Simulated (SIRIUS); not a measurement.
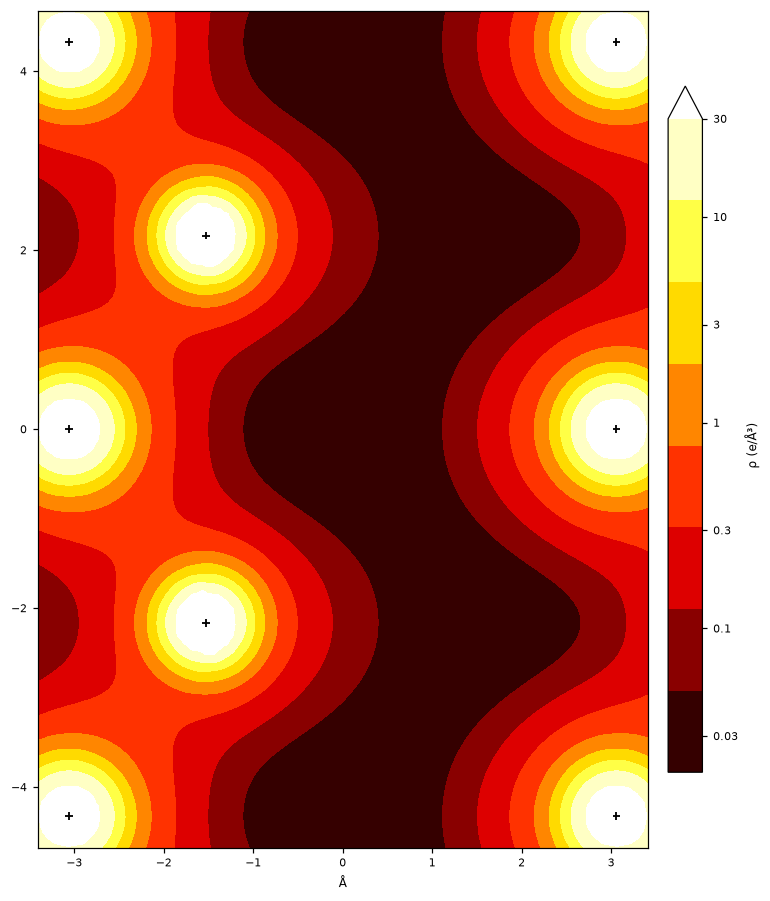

The total electron density on a plane through atoms (crosses mark nuclei in the plane).

Theory: Kohn-Sham DFT of a periodic cell, PBEsol, all-electron FP-LAPW in SIRIUS.

Candidates:
A. GaSb, a = 6.12 Å, b = 6.12 Å, c = 6.12 Å, α = 90.00°, β = 90.00°, γ = 90.00°. Space group F-43m.
B. CuI, a = 4.09 Å, b = 4.09 Å, c = 6.55 Å, α = 90.00°, β = 90.00°, γ = 90.00°. Space group P4/nmm; a cell that goes back to a database of computed crystals (as listed there, or changed since), not necessarily the ambient phase.
C. Al, a = 2.69 Å, b = 2.75 Å, c = 2.79 Å, α = 107.06°, β = 109.66°, γ = 110.27°. Space group P-1; a cell that goes back to a database of computed crystals (as listed there, or changed since), not necessarily the ambient phase.

### Which system is this?

Candidate A: GaSb on the (011) plane of the conventional cell, which holds Sb and Ga. Ga–Sb (2.65 Å): ρ is about 0.42 e/Å³ halfway.

Timing: 3 timed runs behind this (PBEsol single point) took 41 s to 5.2 min of wall time each, on 1 to 2 threads of various Arm Neoverse and Intel Xeon processors. The hosts were shared, so the times are rough.
